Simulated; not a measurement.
The structure in question:

Space group P4/nmm:1 (No. 129). a = 2.737 Å, b = 2.737 Å, c = 14.677 Å, α = 90.00°, β = 90.00°, γ = 90.00°
```tsv
atom	site	symmetry	x	y	z
Ir	2c	4mm	0.5000	0.0000	0.1703
Ir	2c	4mm	0.0000	0.5000	0.3022
Ir	2c	4mm	0.5000	0.0000	0.4341
```

### Characterise the structure given above.

The element is iridium. The symmetry is that of P4/nmm (No. 129), on a primitive tetragonal lattice. The cell holds six atoms. Ir takes three kinds of site: 2c with eight Ir at 2.74 Å; 2c with twelve Ir in a cuboctahedral arrangement at 2.74 Å; 2c with twelve Ir in a cuboctahedral arrangement at 2.74 Å. The contacts within bonding distance build Ir layers parallel to (001).

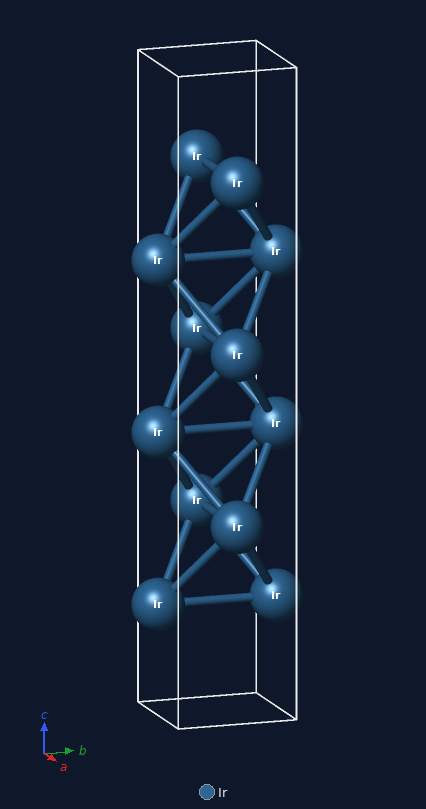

The crystal in a ball-and-stick representation, seen slightly off an axis. The wireframe shows the conventional unit cell.

Origin of the cell: a structure based on an entry of the Crystallography Open Database, from which, or from its relaxed cell, a slab was cut. Earlier steps of the study, as a rule a relaxation of our own, may have changed the cell and positions, so they can lie some per cent off the listed ones. It was run through an electronic-structure code as a DFT input.

At this level of theory the run's own cell isn't at rest (forces up to 0.9 eV/Å), so its distances can differ from those at equilibrium, the more so the softer the solid.

The PBE single point behind this (6 atoms in its input) took 15 s (wall time) on one thread of Arm Neoverse V2, with a peak memory of 0.39 GiB. Command: `dft run input.yaml --threads 1 --pin off --max-ram 2560MiB --backend cpu --events-out ev --progress --plain --runs-dir out`. The host was shared, so the time is rough. The program was a development build.
